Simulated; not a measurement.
A periodic structure is given below.

```
Ti O
1.0
     3.79885    0.00000    0.00000
     0.00000    3.79885    0.00000
     0.00000    0.00000    9.70043
Ti O
4 8
Cartesian
  0.0000 0.0000 0.0000
  0.0000 1.8994 2.4251
  1.8994 1.8994 4.8502
  1.8994 0.0000 7.2753
  0.0000 0.0000 2.0027
  0.0000 1.8994 4.4278
  0.0000 1.8994 0.4224
  1.8994 1.8994 2.8475
  1.8994 1.8994 6.8529
  1.8994 0.0000 9.2780
  1.8994 0.0000 5.2726
  0.0000 0.0000 7.6977
```

Before looking at a picture, describe the arrangement of atoms.

It has the composition TiO₂. The lattice is body-centred tetragonal and the space group I4_1/amd (No. 141). This arrangement goes by the name anatase. Counting shared atoms by their share gives 4 Ti, 8 O, or 12 atoms. Each Ti has six O at 1.95 to 2.00 Å. Each O has three Ti at 1.95 to 2.00 Å. Some metal-metal contacts may not be counted. The bonds build a three-dimensional framework.

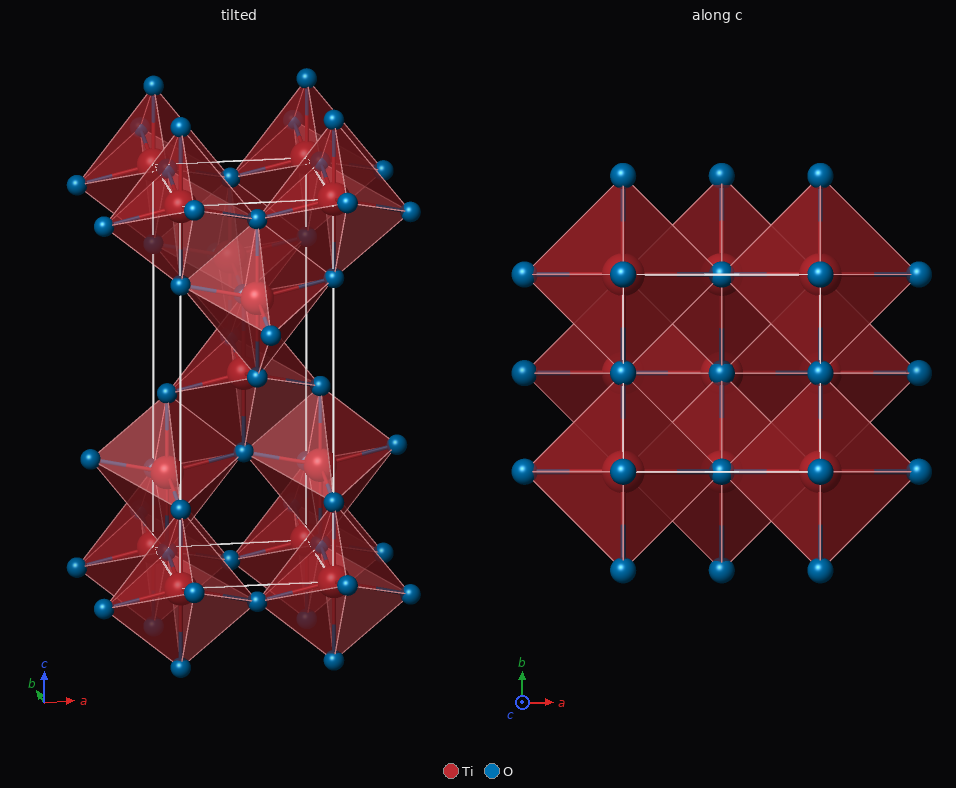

The image is a polyhedral drawing of a crystal, viewed slightly off an axis and along the c axis. The wireframe shows the conventional unit cell. Some atoms of the next cells are drawn as well. Colours: titanium red, oxygen blue.

The structure comes from a structure as deposited in the Crystallography Open Database. This is the structure after a relaxation with DFT PBE, scalar-relativistic, plane waves, PAW.

A run of the PBE cell relaxation behind this (6 atoms in its input) took 2.1 min (wall time) on one thread of Intel Xeon Platinum 8259CL (Skylake/Cascade Lake), with a peak memory of 0.52 GiB. The command was `dft run input.yaml --threads 1 --pin off --max-ram 2560MiB --backend cpu --events-out ev --progress --plain --runs-dir out`. The host was shared, and the program was a development build.
